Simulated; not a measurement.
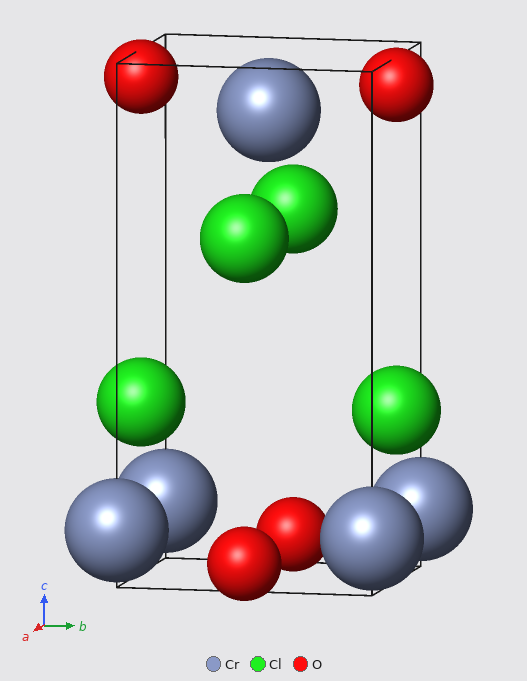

A spheres-only picture of a crystal structure, seen slightly off an axis. Atoms at the boundary of the simulation cell (the box) are drawn once for each face, edge or corner they touch.

```
CELL_PARAMETERS angstrom
3.18967 0.00000 0.00000
0.00000 3.85785 0.00000
0.00000 0.00000 7.78989
ATOMIC_POSITIONS crystal
Cr 0.00000 0.00000 0.10916
Cr 0.50000 0.50000 0.89084
Cl 0.00000 0.50000 0.67401
Cl 0.50000 0.00000 0.32599
O 0.50000 0.00000 0.94694
O 0.00000 0.50000 0.05306
```

Method used: DFT PBE+D3(BJ), scalar-relativistic, plane waves, PAW. It ran with E_cut = 420 eV, an 8×8×4 grid in reciprocal space, Gaussian smearing of 0.02 eV, collinear spins. The state is ferromagnetic.

> What net charge does each kind of atom have (Bader)?

Cr +1.67 e; Cl -0.53 e; O -1.14 e.

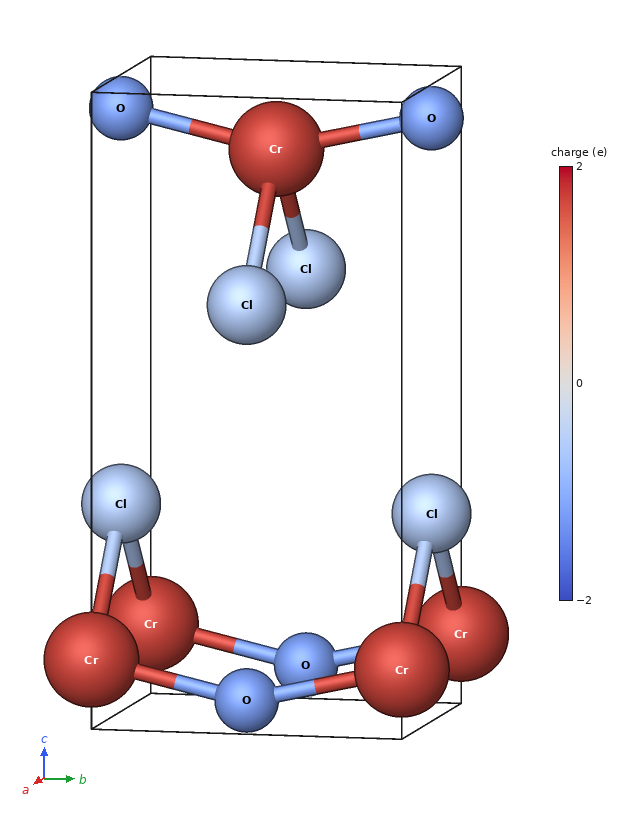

The atoms coloured by those charges.

The cell started as a structure listed in the Materials Project. Earlier steps of the study may have refined or changed the cell and positions. It was run through an electronic-structure code as a DFT input.

Time and hardware: the run behind this (6 atoms in its input, 3 SCF iterations) took 2.5 min (wall time) on 2 threads of Arm Neoverse N1, with a peak memory of 0.86 GiB. The host was shared, so the time is rough. The program was a development build.
